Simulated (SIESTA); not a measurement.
System: HfTe₂ (space group P-3m1).

Calculation (SIESTA 5.4.2): DFT in numerical atomic orbitals with pseudopotentials, no spin polarisation; energies at scaled volumes of the given cell, shape and fractions fixed, counted from the fit's minimum, third-order Birch-Murnaghan fit. All runs: no spin polarisation.

k mesh 8×8×4; occupations Fermi–Dirac; smearing width 0.05 eV; potentials PseudoDojo 0.4 standard, converted to PSML, two zetas on semicore shells.

Describe the result: the energy against volume, with one curve for each functional. The cases: PBEsol; LDA.

The fitted equilibrium volumes, smallest first, are LDA 30.432, PBEsol 31.365 Å³/atom. The fitted bulk moduli, smallest first, are PBEsol 67.2, LDA 70.8 GPa.

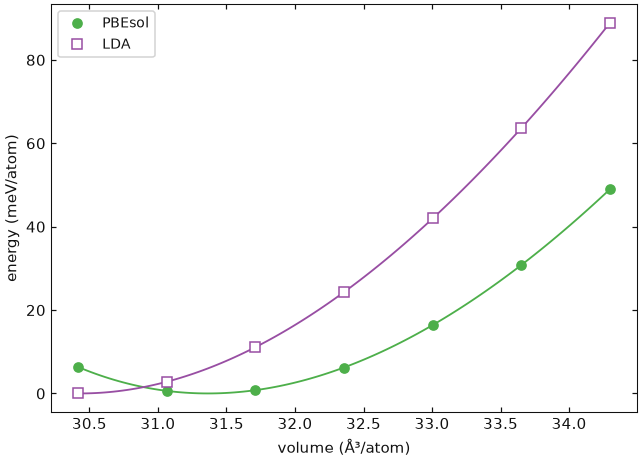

Note: the fit and the printed pressures may not fully agree, or the minimum may lie near the end of the range (LDA); mulliken charges of long orbitals; short basis over semicore shells; the atomic fractions, and in a volume scan the shape, are frozen while scaling, which makes layered, chain and framework solids too stiff.

Run times: 16 timed runs behind this (inputs of 3 atoms) took 51 s to 10 min of wall time each (median 84 s), on one thread of Intel Xeon 6975P-C (Granite Rapids) or Intel Xeon Platinum 8259CL (Skylake/Cascade Lake). The hosts were shared, so the times are rough.
